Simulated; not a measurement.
**Ti: geometry relaxation (part 1 of 2)**

Ti (P6/mmm, 3 atoms in the cell), computed with DFT, PBE, plane waves, PAW, spin-polarised.

The structure derives from a Materials Project entry. Some settings of this run were made unusual or wrong on purpose. Figures and captions count atoms from 1; the log counts them from 0 in places.

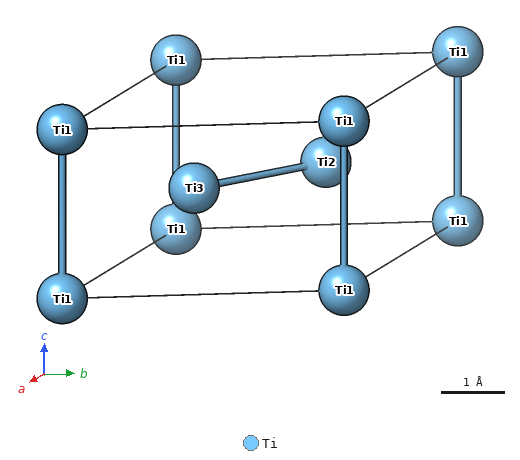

*The starting structure (ball-and-stick view of the cell of the calculation, seen slightly off an axis; atoms are numbered from 1 in the order of the input). An atom can appear more than once, as a periodic image.*

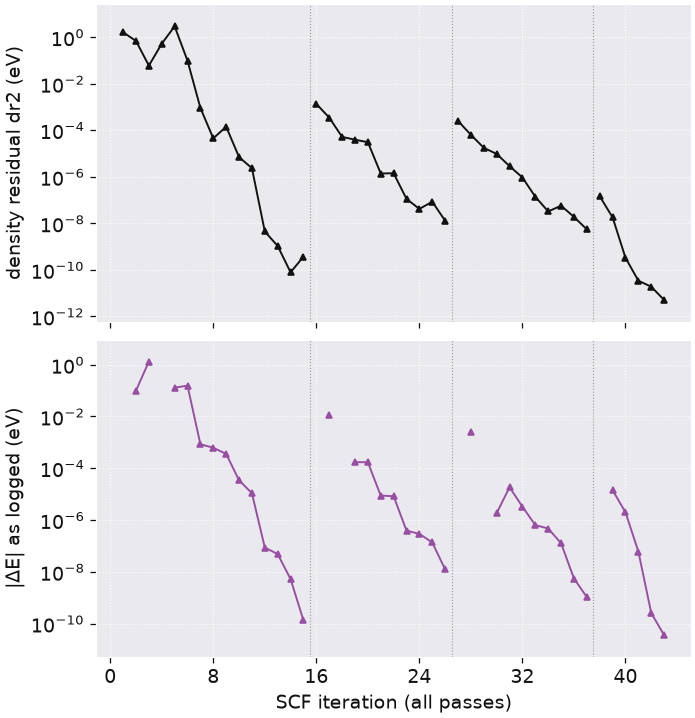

*Convergence of the self-consistent field: density residual dr2 and size of the energy change against the SCF iteration. The dotted lines part the SCF passes of the relaxation: geometry steps, rejected trials and re-solves on a re-selected basis.*

The passes take 15, 11, 11 and 6 iterations.

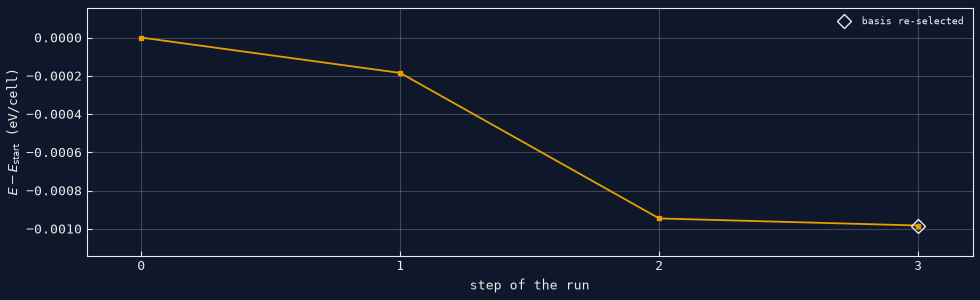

*Progress of the relaxation, step by step (the first geometry is step 0 here and step 1 in the log).*

Over 2 geometry steps the energy falls by 0.9 meV per cell of the calculation. All forces vanish by symmetry, so only the cell relaxes. Pressure: 0.83 GPa at the start and −0.01 GPa at the end. No atom moves by more than 0.005 Å relative to the cell. A last SCF at the same geometry on a re-selected plane-wave basis shifts the energy by next to nothing (0.0 meV per cell of the calculation).

The input that produced these results follows, with the program's output.

**Input file**
```yaml
crystal:
  lattice:
    - [4.5673748306, 0.0, 0.0]
    - [-2.2836874153, 3.9554626319, 0.0]
    - [0.0, 0.0, 2.82624427]
  atoms:
    - { symbol: Ti, position: [0.0, 0.0, 0.0] }
    - { symbol: Ti, position: [0.33333333, 0.66666667, 0.5] }
    - { symbol: Ti, position: [0.66666667, 0.33333333, 0.5] }
basis:
  ecutwfc: 420
kpoints:
  mp_grid: { grid: [12, 12, 14] }
hamiltonian:
  xc: pbe
scf:
  occupations: { method: gaussian, width: 0.1 }
  max_iter: 75
output:
  forces: true
  eigenvalues: true
  stress: true
relax:
  adjacent_minimum: "off"
  f_tol: 0.005
  max_steps: 80
  cell: { stress_tol: 0.05 }
magnetization:
  spin_polarized: true
  initial_magnetization: 40
```

Launch command:
```bash
dft run input.yaml --threads 4 --pin off --max-ram 10240MiB --backend cpu --events-out ev --progress --plain --runs-dir out
```

**Output**
```
Warning: where an SCF of this run starts from atoms to list the orders of its open shells, Ti (sites 0, 1, 2, from 0) starts with 2.00 μB on its 3d shell, in the place of the 13.33 μB that the deck gives it: its open shells can hold no more by Hund's first rule. To start from spheres of the given moment, type scf.initial_density.shell_occupations: []
The last accepted step is kept in [file] (removed where the run ends without a failure and the disk answers)
Engine: dft, x86_64-unknown-linux-gnu
Pseudopotentials: kind: paw
Pseudopotential: Ti, paw, valence charge 12, recommended cutoff 420 eV (normal), Ti.paw
Functional definition: PBE
  parameter kappa = 0.804
  parameter beta = 0.06672455060314922
  exchange = pbe_x(kappa = kappa, mu = beta*pi^2/3)
  correlation = pbe_c(beta = beta)
Crystal: 3 atoms, lattice volume = 51.059 Å³
Basis set: ecut = 420 eV, 975 PW (Γ), exchange–correlation on 64×64×40 points (8 copies of the dense FFT grid, shifted against one another)
Bands: 46, of which v1, the nominal top of the filled ones, is band 18 counted from 1 (17 counted from 0)
Symmetry: 24 space group operations
Space group: P6/mmm (ITA 191), of the structure as read, at distance tolerance 3.7e-5 Å
Magnetic group: BNS 191.233 (UNI 1463), of the structure as read, at distance tolerance 3.7e-5 Å
k-points: 152 of 2016
Non-local potential: Ti, projectors of the file, l = 0: 3, l = 1: 2, l = 2: 3, l = 3: 1
PAW form: soft (Blöchl's): semilocal exchange-correlation on the pseudo side does not see the compensation charge
PAW one-centre angular grid: Ti, 590 points (default); XC on 64 Gauss nodes
Initial density: superposition of atomic densities (chi_scale 0.1, normalization cell)
Starting moments: Σ|m| = 40 μB on 3 of 3 sites
Initial wavefunctions: pseudopotential atomic-orbital guess
Functional: x = pbe(κ = 0.804, μ = 0.2195149727645171), c = pbe(β = 0.06672455060314922)
SCF iter   1: F=—  HF=-7497.078805 eV  |F-HF|=—  |Δ(HF+E_count)|=         —  Δρ=8.39e-2 (↑8.39e-2 ↓3.84e-2)  dr2=1.63e0  dr2_m=1.65e0  M=3.492 μB ∫|m|=3.492 μB  β_m=0.30  ethr=3.10e-3  ⟨swp⟩=8.4  Hψ=65062  notcnv=0  defer=176
Mixer restart at iter 1: flushing history
preconditioner: auto → none  [metal: Δε(μ)=0.003 eV  Ē_g=12.862 eV  σ=0.100 eV  W_gap=0.01  n_scr=8 (ndim 8)  ℏωp=18.0 eV  f_vac=0.000  D(μ)=4.90/eV (n_scr^D=56)  sad-step TF]
SCF iter   2: F=—  HF=-7497.178461 eV  |F-HF|=—  |Δ(HF+E_count)|=   9.97e-2  Δρ=6.04e-2 (↑6.04e-2 ↓3.37e-2)  dr2=6.85e-1  dr2_m=9.83e-1  M=3.157 μB ∫|m|=3.157 μB  β_m=0.65  ethr=3.10e-3  ⟨swp⟩=2.0  Hψ=22632  notcnv=0  defer=2058
SCF iter   3: F=—  HF=-7498.512264 eV  |F-HF|=—  |Δ(HF+E_count)|=    1.33e0  Δρ=2.06e-2 (↑2.06e-2 ↓1.68e-2)  dr2=6.00e-2  dr2_m=1.55e-1  M=1.611 μB ∫|m|=1.612 μB  β_m=0.76  ethr=1.90e-3  ⟨swp⟩=2.2  Hψ=20862  notcnv=0  defer=2103
SCF iter   4: F=—  HF=-7499.046504 eV  |F-HF|=—  |Δ(HF+E_count)|=         —  Δρ=2.22e-2 (↑2.22e-2 ↓1.76e-2)  dr2=5.25e-1  dr2_m=1.24e-1  M=0.234 μB ∫|m|=0.324 μB  β_m=0.76  ethr=1.67e-4  ⟨swp⟩=2.0  Hψ=26463  notcnv=0  defer=2120
Mixer restart at iter 4: flushing history
SCF iter   5: F=—  HF=-7499.176137 eV  |F-HF|=—  |Δ(HF+E_count)|=   1.30e-1  Δρ=2.82e-2 (↑2.82e-2 ↓2.72e-2)  dr2=2.93e0  dr2_m=1.57e-2  M=0.130 μB ∫|m|=0.226 μB  β_m=0.40  ethr=1.67e-4  ⟨swp⟩=3.0  Hψ=29780  notcnv=0  defer=2124  recentre
SCF iter   6: F=—  HF=-7499.020817 eV  |F-HF|=—  |Δ(HF+E_count)|=   1.55e-1  Δρ=1.10e-2 (↑1.10e-2 ↓9.88e-3)  dr2=9.72e-2  dr2_m=3.95e-2  M=0.158 μB ∫|m|=0.252 μB  β_m=0.59  ethr=1.67e-4  ⟨swp⟩=3.0  Hψ=29462  notcnv=0  defer=2126
SCF iter   7: F=—  HF=-7499.021663 eV  |F-HF|=—  |Δ(HF+E_count)|=   8.46e-4  Δρ=1.74e-3 (↑1.74e-3 ↓9.74e-4)  dr2=9.06e-4  dr2_m=8.01e-4  M=0.037 μB ∫|m|=0.148 μB  β_m=0.62  ethr=1.67e-4  ⟨swp⟩=2.5  Hψ=24186  notcnv=0  defer=2125
SCF iter   8: F=—  HF=-7499.022284 eV  |F-HF|=—  |Δ(HF+E_count)|=   6.21e-4  Δρ=9.12e-4 (↑8.99e-4 ↓9.12e-4)  dr2=4.48e-5  dr2_m=3.71e-4  M=0.018 μB ∫|m|=0.112 μB  β_m=0.81  ethr=2.52e-6  ⟨swp⟩=2.3  Hψ=17760  notcnv=0  defer=2125
SCF iter   9: F=—  HF=-7499.022642 eV  |F-HF|=—  |Δ(HF+E_count)|=   3.58e-4  Δρ=5.72e-4 (↑2.64e-4 ↓5.72e-4)  dr2=1.42e-4  dr2_m=6.64e-5  M=-0.005 μB ∫|m|=0.036 μB  β_m=0.91  ethr=1.24e-7  ⟨swp⟩=2.0  Hψ=19614  notcnv=0  defer=2125
SCF iter  10: F=—  HF=-7499.022677 eV  |F-HF|=—  |Δ(HF+E_count)|=   3.42e-5  Δρ=1.44e-4 (↑1.44e-4 ↓1.30e-4)  dr2=7.02e-6  dr2_m=7.38e-6  M=-0.003 μB ∫|m|=0.007 μB  β_m=0.94  ethr=1.24e-7  ⟨swp⟩=2.0  Hψ=19520  notcnv=0  defer=2125
SCF iter  11: F=—  HF=-7499.022687 eV  |F-HF|=—  |Δ(HF+E_count)|=   1.08e-5  Δρ=5.04e-5 (↑4.25e-5 ↓5.04e-5)  dr2=2.34e-6  dr2_m=5.40e-7  M=-0.001 μB ∫|m|=0.002 μB  β_m=0.83  ethr=1.95e-8  ⟨swp⟩=2.0  Hψ=19509  notcnv=0  defer=2125
SCF iter  12: F=—  HF=-7499.022687 eV  |F-HF|=—  |Δ(HF+E_count)|=   8.63e-8  Δρ=7.70e-6 (↑7.70e-6 ↓6.13e-6)  dr2=4.45e-9  dr2_m=2.14e-8  M=0.000 μB ∫|m|=0.001 μB  β_m=0.92  ethr=6.50e-9  ⟨swp⟩=2.0  Hψ=18221  notcnv=0  defer=2125
SCF iter  13: F=—  HF=-7499.022688 eV  |F-HF|=—  |Δ(HF+E_count)|=   4.82e-8  Δρ=1.96e-6 (↑1.96e-6 ↓1.77e-6)  dr2=1.06e-9  dr2_m=1.52e-9  M=0.000 μB ∫|m|=0.000 μB  β_m=0.96  ethr=1.24e-11  ⟨swp⟩=2.0  Hψ=19616  notcnv=0  defer=2125
SCF iter  14: F=—  HF=-7499.022688 eV  |F-HF|=—  |Δ(HF+E_count)|=   5.23e-9  Δρ=4.02e-7 (↑3.83e-7 ↓4.02e-7)  dr2=7.84e-11  dr2_m=4.86e-11  M=-0.000 μB ∫|m|=0.000 μB  β_m=0.95  ethr=2.95e-12  ⟨swp⟩=2.0  Hψ=18638  notcnv=0  defer=2125
SCF iter  15: F=-7499.022688 eV  HF=-7499.022688 eV  |F-HF|=3.41e-10  |Δ(HF+E_count)|=  1.32e-10  Δρ=3.20e-7 (↑3.20e-7 ↓2.97e-7)  dr2=3.67e-10  dr2_m=1.88e-12  M=-0.000 μB ∫|m|=0.000 μB  ethr=1.00e-12  ⟨swp⟩=6.0  Hψ=49668  notcnv=0
WARN: the starting moments were not kept: the SCF closed with an absolute magnetisation of 2.9e-6 μB, where they sum to 40 μB in size (3 sites). That is at most 0.1 of that sum. Measured as dr2_m measures the in/out step, that magnetisation stands 7.6e-13 eV from none, at or under the dr2_threshold of 1.0e-7 eV: it is no larger than a step whose dr2_m would equal this threshold. The system may hold no moment; this SCF shows only that its start led to no more than that. To try another start: raise the starting moments (crystal.atoms[].spin, magnetization.per_species, magnetization.initial_magnetization, or on a non-collinear deck that types none of these the spinor_matrix: blocks that start its atoms; where the total moment is fixed, keep their sum and leave initial_magnetization as it is; typed ones take the place of any that the run laid by itself, positive ones on a crystal's lanthanoids without a Hubbard term where scf.initial_density.shell_occupations: [] is typed) or, if the notice of its spin-set hold's release reads "site moments contracting" or "site moments show no strong build", lengthen the hold (scf.mixing.spin_hold: { on: { confirm: 4 } }). Each may lead to a state that holds a moment. A second SCF, from the converged charge density, with the starting moments and any scf.initial_density.shell_occupations laid on it anew, would have followed, and was not run: the deck does not ask for one (magnetization.retry_lost_moments is false, the default). To let it run, set magnetization.retry_lost_moments: true and run the deck again, where that key's refused combinations let it; where memory then withholds it, that run's warning says so.
SCF 1 converged in 15 iterations: F = -7499.022688 eV  dr2 = 3.67e-10
  greatest PAW one-centre occupation: 0.999 electrons in one spin orbital (limit 2), on the Ti atom at site 0 (counted from 0), in its partial waves of l = 0
relax step   1: F+E_penalty+E_count = -7499.02268752 eV  Δ(F+E_penalty+E_count) = +0.000e0 eV  max|allowed force component| = 7.401e-17 eV/Å  Δτ_max = 0.0000 Å  P = +0.834 GPa  Ω = 51.059 Å³  (15 SCF iters, dr2 threshold 1.00e-7 eV, accepted)
Crystal: 3 atoms, lattice volume = 51.755 Å³
Basis set: ecut = 420 eV, 987 PW (Γ), exchange–correlation on 64×64×40 points (8 copies of the dense FFT grid, shifted against one another)
Initial density: handed on by an earlier stage of this run
Starting moments: Σ|m| = 40 μB on 3 of 3 sites; this step starts from the density that it was given
Initial wavefunctions: those handed on with the density
iter 1 solved again at ethr=3.41e-6 eV; its pass at ethr=3.10e-3 eV (dr2=1.23e-3 eV) is discarded
SCF iter   1: F=—  HF=-7499.005909 eV  |F-HF|=—  |Δ(HF+E_count)|=         —  Δρ=6.05e-3 (↑6.05e-3 ↓5.22e-3)  dr2=1.36e-3  dr2_m=1.49e-2  M=-0.164 μB ∫|m|=0.164 μB  β_m=0.65  ethr=3.41e-6  ⟨swp⟩=2.1  Hψ=60635  notcnv=0
preconditioner: auto → none  [metal: Δε(μ)=0.005 eV  Ē_g=12.341 eV  σ=0.100 eV  W_gap=0.03  n_scr=6 (ndim 8)  ℏωp=17.9 eV  f_vac=0.000  D(μ)=2.83/eV (n_scr^D=26)]
SCF iter   2: F=—  HF=-7499.017706 eV  |F-HF|=—  |Δ(HF+E_count)|=   1.18e-2  Δρ=3.45e-3 (↑3.04e-3 ↓3.45e-3)  dr2=3.48e-4  dr2_m=4.90e-3  M=-0.074 μB ∫|m|=0.074 μB  β_m=0.65  ethr=3.41e-6  ⟨swp⟩=2.0  Hψ=19948  notcnv=0
SCF iter   3: F=—  HF=-7499.022529 eV  |F-HF|=—  |Δ(HF+E_count)|=         —  Δρ=1.25e-3 (↑1.25e-3 ↓1.08e-3)  dr2=5.19e-5  dr2_m=6.18e-4  M=-0.021 μB ∫|m|=0.023 μB  β_m=0.65  ethr=9.66e-7  ⟨swp⟩=2.2  Hψ=18403  notcnv=0
Mixer restart at iter 3: flushing history
SCF iter   4: F=—  HF=-7499.022703 eV  |F-HF|=—  |Δ(HF+E_count)|=   1.73e-4  Δρ=6.41e-4 (↑4.51e-4 ↓6.41e-4)  dr2=3.91e-5  dr2_m=1.38e-4  M=-0.011 μB ∫|m|=0.016 μB  β_m=0.82  ethr=1.44e-7  ⟨swp⟩=2.2  Hψ=19111  notcnv=0
SCF iter   5: F=—  HF=-7499.022873 eV  |F-HF|=—  |Δ(HF+E_count)|=   1.70e-4  Δρ=2.31e-4 (↑2.31e-4 ↓1.44e-4)  dr2=3.07e-5  dr2_m=6.15e-6  M=-0.003 μB ∫|m|=0.010 μB  β_m=0.74  ethr=1.09e-7  ⟨swp⟩=2.0  Hψ=19563  notcnv=0
SCF iter   6: F=—  HF=-7499.022864 eV  |F-HF|=—  |Δ(HF+E_count)|=   8.77e-6  Δρ=6.52e-5 (↑5.65e-5 ↓6.52e-5)  dr2=1.38e-6  dr2_m=1.51e-6  M=-0.001 μB ∫|m|=0.007 μB  β_m=0.87  ethr=8.52e-8  ⟨swp⟩=2.4  Hψ=19156  notcnv=0
SCF iter   7: F=—  HF=-7499.022873 eV  |F-HF|=—  |Δ(HF+E_count)|=   8.33e-6  Δρ=4.45e-5 (↑4.45e-5 ↓1.19e-5)  dr2=1.42e-6  dr2_m=2.78e-7  M=-0.000 μB ∫|m|=0.003 μB  β_m=0.77  ethr=3.83e-9  ⟨swp⟩=2.0  Hψ=19231  notcnv=0
SCF iter   8: F=—  HF=-7499.022872 eV  |F-HF|=—  |Δ(HF+E_count)|=   3.89e-7  Δρ=1.89e-5 (↑1.46e-5 ↓1.89e-5)  dr2=1.12e-7  dr2_m=1.15e-7  M=0.000 μB ∫|m|=0.002 μB  β_m=0.88  ethr=3.83e-9  ⟨swp⟩=2.0  Hψ=19381  notcnv=0
SCF iter   9: F=—  HF=-7499.022872 eV  |F-HF|=—  |Δ(HF+E_count)|=   2.91e-7  Δρ=8.41e-6 (↑7.83e-6 ↓8.41e-6)  dr2=4.16e-8  dr2_m=2.28e-8  M=0.000 μB ∫|m|=0.001 μB  β_m=0.94  ethr=3.11e-10  ⟨swp⟩=2.0  Hψ=18962  notcnv=0
iter 10 did not close the SCF: its close was put off for a magnetic moment that had not settled (scf_convergence_deferred on its scf_iter line)
SCF iter  10: F=-7499.022872 eV  HF=-7499.022873 eV  |F-HF|=7.49e-8  |Δ(HF+E_count)|=   1.36e-7  Δρ=5.61e-6 (↑5.61e-6 ↓5.11e-6)  dr2=8.45e-8  dr2_m=1.76e-10  M=-0.000 μB ∫|m|=0.000 μB  β_m=0.85  ethr=1.15e-10  ⟨swp⟩=1.0  Hψ=34762  notcnv=0
SCF iter  11: F=-7499.022873 eV  HF=-7499.022873 eV  |F-HF|=1.09e-8  |Δ(HF+E_count)|=   1.23e-8  Δρ=2.06e-6 (↑2.06e-6 ↓1.94e-6)  dr2=1.29e-8  dr2_m=1.01e-10  M=-0.000 μB ∫|m|=0.000 μB  ethr=1.15e-10  ⟨swp⟩=1.5  Hψ=29373  notcnv=0
the starting moments were not kept: the SCF closed with an absolute magnetisation of 2.6e-5 μB, where they sum to 40 μB in size (3 sites). That is at most 0.1 of that sum. Measured as dr2_m measures the in/out step, that magnetisation stands 8.2e-11 eV from none, at or under the dr2_threshold of 3.0e-7 eV: it is no larger than a step whose dr2_m would equal this threshold.
SCF 2 converged in 11 iterations: F = -7499.022873 eV  dr2 = 1.29e-8
```

Run time: one of the runs behind this, the PBE single point (3 atoms in its input), took 0.41 s (wall time) on 4 threads of Intel Xeon 6975P-C (Granite Rapids), with a peak memory of 0.48 GiB. The host was shared, so the time is rough. The program was a development build.
